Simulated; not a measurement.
Mn$_{2}$As

```yaml
crystal:
  lattice:
    - [3.76900, 0.00000, 0.00000]
    - [0.00000, 3.76900, 0.00000]
    - [0.00000, 0.00000, 6.27800]
  atoms:
    - { symbol: Mn, position: [0.00000, 0.00000, 0.00000] }
    - { symbol: Mn, position: [0.50000, 0.50000, 0.00000] }
    - { symbol: Mn, position: [0.50000, 0.00000, 0.67000] }
    - { symbol: Mn, position: [0.00000, 0.50000, 0.33000] }
    - { symbol: As, position: [0.50000, 0.00000, 0.26500] }
    - { symbol: As, position: [0.00000, 0.50000, 0.73500] }
```

Space group P4/nmm; not relaxed (largest force 0.8 eV/Å); computed pressure about −11 GPa in this cell; the SCF solution may not be the lowest one; spin-polarised.

Level of theory: DFT PBE, scalar-relativistic, plane waves, PAW.

In a PAW calculation such maps are meaningful between the atoms, not at the nuclei.

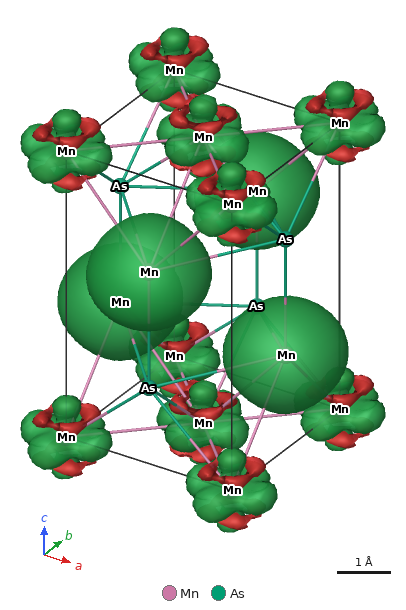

Figure 1. Isosurfaces of the magnetisation density (up minus down) at +0.06 (green) and −0.06 e/Å³ (red), seen at an oblique angle. Sticks mark near contacts.

> Describe the spin distribution.

The spin density sits on Mn: +3.4 μB (×2) in one cell of 6 atoms: parallel moments (a ferromagnetic arrangement) in this solution. The cell of the calculation (6 atoms) carries 7.4 μB of net spin moment.

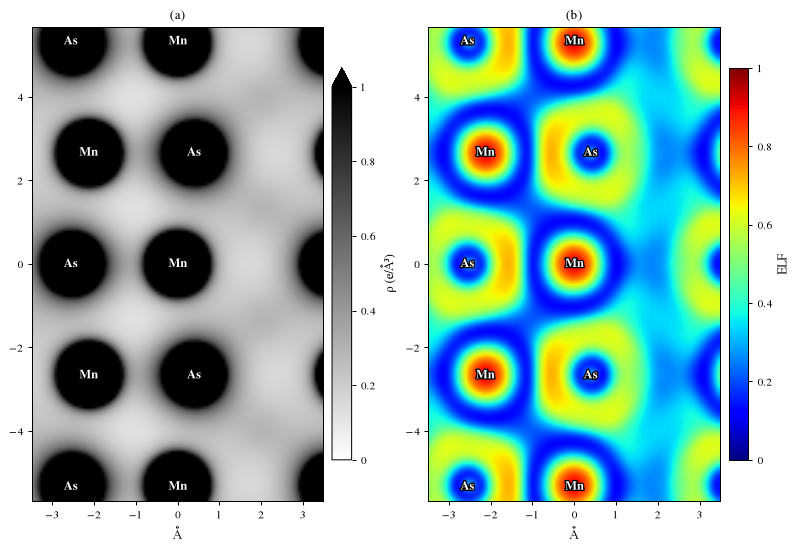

Figure 2. (a) valence pseudo-density; (b) ELF on the (11̄0) plane of the conventional cell.

> Describe what can be read from this map.

The section cuts through Mn and As sites.
Mn–As (2.54 Å): ρ is about 0.38 e/Å³ halfway; the ELF is about 0.50 at the midpoint.
Mn–As (2.70 Å): ρ is about 0.28 e/Å³ halfway; the ELF is about 0.40 at the midpoint.
Between the atoms the lowest density in this plane is 0.12 e/Å³.
The features right at Mn lie inside the PAW spheres, where the map follows smoothed inner orbitals and isn't to be read closely.

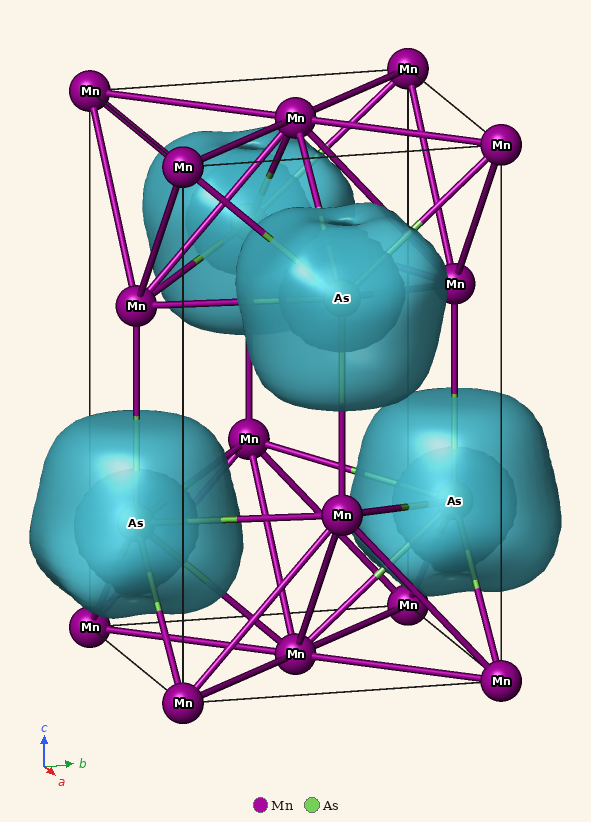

Figure 3. Isosurface of the electron localisation function at 0.55 (cyan), seen slightly off an axis. Core shells and regions of very low density are left out. Sticks mark near contacts.

> Describe the localisation domains.

At this value the surface marks out two regions wrapped around As (the valence shell of each), counted in one cell of 6 atoms. Any copies at cell faces, edges or corners count once. Profiles from the grid: Mn–As (2.51 Å): the ELF is about 0.40 at the midpoint. Mn–Mn (2.67 Å): the ELF is about 0.35 at the midpoint.

Time and hardware: the PBE single point behind this (6 atoms in its input) took 4.1 min on one thread of Arm Neoverse V1, with a peak memory of 0.76 GiB. Command: `dft run input.yaml --threads 1 --pin off --max-ram 2560MiB --backend cpu --events-out ev --progress --plain --runs-dir out`. The host was shared, so the time is rough. The program was a development build.
